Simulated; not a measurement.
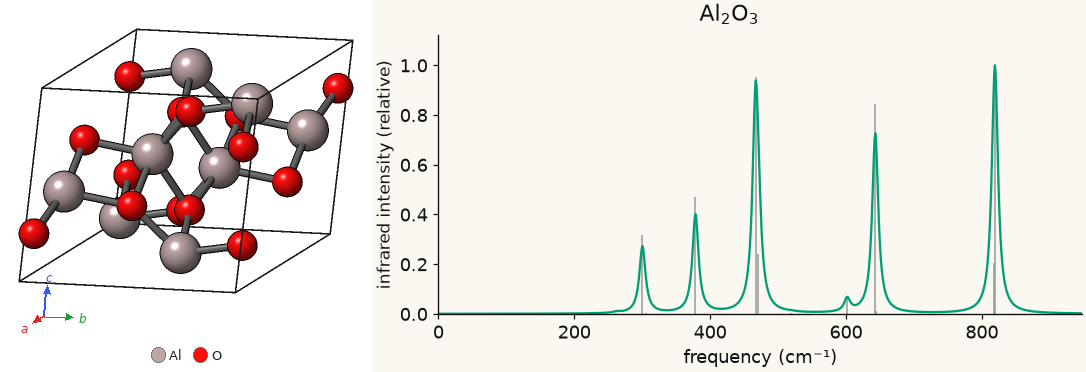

How it was computed, with an electronic-structure code: perturbation theory at the zone centre of a relaxed insulator, optical modes (intensities summed over a level), dielectric tensors and Born charges, a negative frequency is imaginary, spin-unpolarised plane waves. Level: PBEsol.

periodic directions 3; potentials PAW; wave cutoff 420 eV; k mesh 4×4×4.

The given structure:
```
Al O
1.0
     4.38241   -2.86677    0.03292
     4.38241    2.86677    0.03292
    -2.12883    0.00000    4.63590
Al O
4 6
Direct
  0.07371 0.25629 0.57993
  0.92629 0.74371 0.42007
  0.25629 0.07371 0.07993
  0.74371 0.92629 0.92007
  0.17633 0.39478 0.34907
  0.04221 0.95779 0.25000
  0.60522 0.82367 0.15093
  0.82367 0.60522 0.65093
  0.95779 0.04221 0.75000
  0.39478 0.17633 0.84907
```

**Figure.** Infrared spectrum of the zone-centre phonons for Al₂O₃, space group C2/c (No. 15). Lines are broadened by Lorentzians of 11 cm⁻¹ full width; the spectrum is scaled to its strongest line. These are zero-field (TO) frequencies; inactive modes don't show. The conventional cell is drawn beside the plot.

The strongest infrared line is at 819.4 cm⁻¹, followed by 466.8 (95 % of it), 643.0 (85 % of it) and 378.4 (47 % of it).

The PBEsol phonon run behind this took 63 s (wall time) on 4 threads of Arm Neoverse V2, with a peak memory of 1 GiB. Launch command: `dft run input.yaml --threads 4 --pin off --max-ram 6451MiB --backend cpu --events-out ev --progress --plain --runs-dir out`. The host was shared, and the program was a development build.
